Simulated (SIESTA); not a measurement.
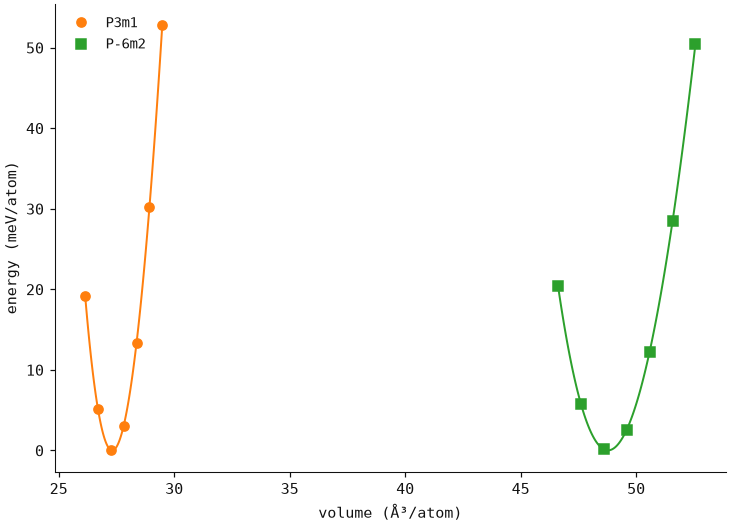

The picture above shows the energy against volume, with one curve for each structure, for WS₂. Each energy curve has its own zero, so the curves don't rank the structures.

How it was computed, with SIESTA 5.4.2: DFT in numerical atomic orbitals with pseudopotentials, no spin polarisation; energies at scaled volumes of the given cell, shape and fractions fixed, counted from the fit's minimum, third-order Birch-Murnaghan fit. Level: LDA.

```tsv
setting	value
occupations	Fermi–Dirac
smearing width	0.05 eV
potentials	PseudoDojo 0.4 standard, converted to PSML, two zetas on semicore shells
```

Settings that differ: P3m1: k mesh 8×8×1; P-6m2: k mesh 10×10×2.

**Order the curves by fitted equilibrium volume, smallest first.**

P3m1 27.318, P-6m2 48.781 Å³/atom.

**Order the curves by fitted bulk modulus, smallest first.**

P-6m2 62.9, P3m1 113.0 GPa.

Note: mulliken charges mean little with such far-reaching orbitals; short basis over semicore shells; the atomic fractions, and in a volume scan the shape, are frozen while scaling, which makes layered, chain and framework solids too stiff.

The computed values:

P3m1:
| volume (Å³/atom) | energy (meV/atom) |
| --- | --- |
| 26.15 | 19.15 |
| 26.70 | 5.09 |
| 27.26 | 0.05 |
| 27.82 | 3.08 |
| 28.37 | 13.39 |
| 28.93 | 30.20 |
| 29.48 | 52.80 |

P-6m2:
| volume (Å³/atom) | energy (meV/atom) |
| --- | --- |
| 46.62 | 20.46 |
| 47.61 | 5.80 |
| 48.60 | 0.13 |
| 49.59 | 2.56 |
| 50.58 | 12.25 |
| 51.58 | 28.45 |
| 52.57 | 50.47 |

Of two timed runs behind this (LDA equation of state; inputs of 3 to 9 atoms), the shorter needed 4.9 min of wall time and the longer 44 min, on one thread of Intel Xeon Platinum 8375C (Ice Lake) or Intel Xeon at 2.5 GHz (Skylake/Cascade Lake). The hosts were shared with other jobs.
